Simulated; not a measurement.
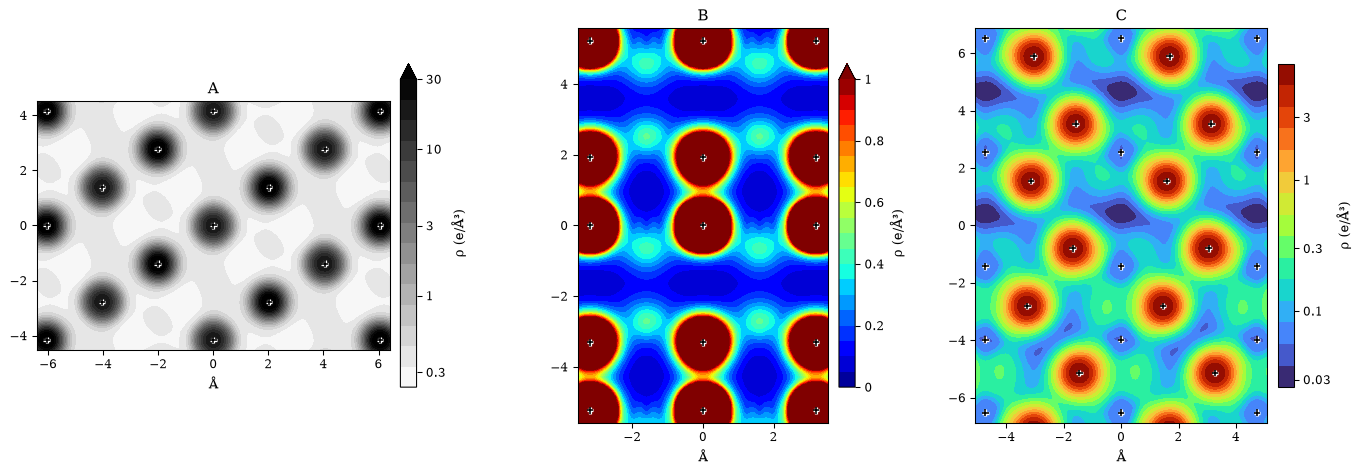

The valence electron density of 3 systems, each on a plane through atoms (crosses mark nuclei in the plane).

Computed with Kohn-Sham DFT of a periodic cell, PBE, built-in PAW.

System 1: Al₂O₃, the (100) plane of the conventional cell. Space group R-3; a structure from a database of computed crystals, not necessarily the ambient phase; computed pressure about 20 GPa in this cell.

```xyz
30
Lattice="-2.3652 4.0967 0.0000 4.7304 0.0000 0.0000 0.0000 0.0000 -13.0396" Properties=species:S:1:pos:R:3 pbc="T T T"
Al    2.3652    1.3655  -12.6667
Al    0.0000    2.7311   -8.3202
Al    0.0000    0.0000   -3.9737
Al    0.0000    0.0000   -9.0659
Al    2.3652    1.3655   -4.7194
Al    0.0000    2.7311   -0.3729
Al    0.0000    2.7311  -10.8663
Al    0.0000    0.0000   -6.5198
Al    2.3652    1.3655   -2.1733
Al    2.3652    1.3655   -8.6931
Al    0.0000    2.7311   -4.3465
Al    0.0000    0.0000    0.0000
O    -0.6793    1.4371  -12.0376
O     1.6859    2.8026   -7.6910
O     1.6859    0.0715   -3.3445
O    -1.4603    2.6723   -9.6951
O     0.9049    4.0379   -5.3486
O     0.9049    1.3068   -1.0020
O     0.7811    1.4958   -9.6951
O    -1.5842    2.8614   -5.3486
O     3.1463    0.1303   -1.0020
O    -0.7810    3.9664  -12.0376
O     3.9494    1.2353   -7.6910
O     1.5842    2.6009   -3.3445
O     1.4603    2.7899  -12.0376
O     1.4603    0.0587   -7.6910
O     3.8255    1.4243   -3.3445
O     0.6793    4.0252   -9.6951
O     0.6793    1.2941   -5.3486
O     3.0445    2.6596   -1.0020
```

System 2: CrNi, the (110) plane of the conventional cell. Space group R-3m; a structure from a database of computed crystals, not necessarily the ambient phase; computed pressure about 30 GPa in this cell; the program warned that a starting moment wasn't kept; spin-polarised, but the moments vanished.

System 3: CoO, the (100) plane of the cell of the magnetic structure. Space group P6₃mc; a structure from a database of computed crystals, not necessarily the ambient phase; spin-polarised.

```
Co O
1.0
     3.19765    0.00000    0.00000
    -1.59882    2.76924    0.00000
     0.00000    0.00000    5.22871
Co O
2 2
Direct
  0.33333 0.66667 0.50336
  0.00000 0.00000 0.00347
  0.33333 0.66667 0.87156
  0.00000 0.00000 0.37161
```

> Which map belongs to which system?

Panel A is system 2, CrNi: the plane holds Ni and Cr. Cr–Ni (2.45 Å): ρ is about 0.37 e/Å³ halfway. Panel B is system 3, CoO: the plane holds Co and O. Co–O (1.92 Å): the density is about 0.73 e/Å³ at the midpoint. Panel C is system 1, Al₂O₃: the plane holds Al and O. Al–O (1.80 Å): the density is about 0.74 e/Å³ at the midpoint.

Wall times: PBE single point (4 atoms), 20 s on 2 threads; PBE cell relaxation (2 runs, 2 to 10 atoms), 9.7 to 79 s each on 2 to 4 threads. They ran on Arm Neoverse V2 or Intel Xeon Platinum 8259CL (Skylake/Cascade Lake). Launch command of the longest: `dft run input.yaml --threads 2 --pin off --max-ram 5632MiB --backend cpu --events-out ev --progress --plain --runs-dir out`. Each time covers all that its run computed. The hosts were shared, so the times are rough. The program was a development build.
